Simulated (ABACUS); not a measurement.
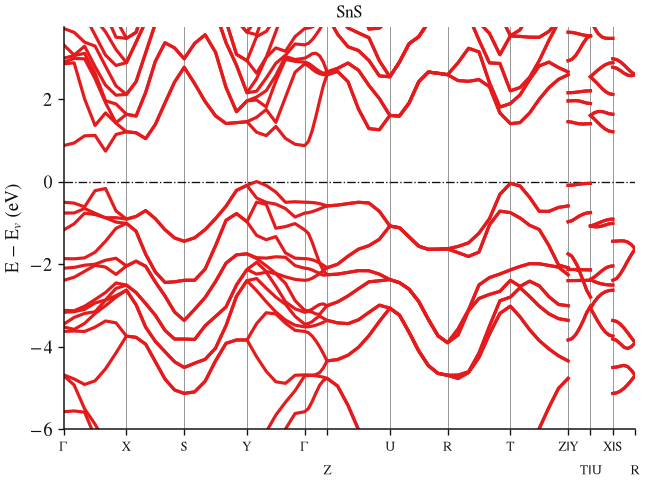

Band structure. Energies are counted from the top of the valence band. The path has few k points, so lines between them are rough.

System: SnS, space group Pnma (No. 62), 8 atoms in the cell.

```cif
data_structure
_symmetry_space_group_name_H-M 'Pnma'
_symmetry_Int_Tables_number 62
_cell_length_a 11.2000
_cell_length_b 3.9870
_cell_length_c 4.3340
_cell_angle_alpha 90.000
_cell_angle_beta 90.000
_cell_angle_gamma 90.000
_cell_volume 193.53
loop_
_atom_site_label
_atom_site_type_symbol
_atom_site_symmetry_multiplicity
_atom_site_Wyckoff_symbol
_atom_site_fract_x
_atom_site_fract_y
_atom_site_fract_z
_atom_site_occupancy
Sn1 Sn 4 c 0.88060 0.75000 0.88020 1
S1 S 4 c 0.14920 0.75000 0.52070 1
```

Computed with ABACUS 3.10.1: PBEsol, PseudoDojo NC SR 0.5 PBE standard, no spin polarisation, no spin-orbit coupling, 993 eV cutoff, Fermi-Dirac smearing of 0.05 eV.

Question: What does the band structure say about the gap?

Answer: A semiconductor. The gap along this path is 0.74 eV and indirect, from the valence-band top between Y and Γ to the conduction-band bottom between Γ and X; the smallest direct gap is 0.91 eV, between Γ and X. At T the top valence band lies only 0.05 eV lower.

Question: How much do the top valence band and the lowest conduction band disperse along the path?

Answer: The top valence band spans 1.6 eV and the lowest conduction band 2.0 eV.

The density is read from an earlier self-consistent run, whose mesh may be coarse. The potentials were made for another functional. Spin-orbit coupling is left out, which matters for Sn. LDA, GGA and most meta-GGA functionals understate gaps. In reduced coordinates of the cell that was run, X is (0, 0.5, 0), S is (0, 0.5, 0.5), Y is (0, 0, 0.5), Z is (0.5, 0, 0), U is (0.5, 0.5, 0), R is (0.5, 0.5, 0.5) and T is (0.5, 0, 0.5).

Cost: the ABACUS run behind this (8 atoms in its input, one SCF iteration) needed 2.5 min (wall time) on 4 MPI ranks of Intel Xeon Platinum 8259CL (Skylake/Cascade Lake). Launch command: `OMP_NUM_THREADS=1 mpirun -np 4 abacus > log`. The host was shared with other jobs.
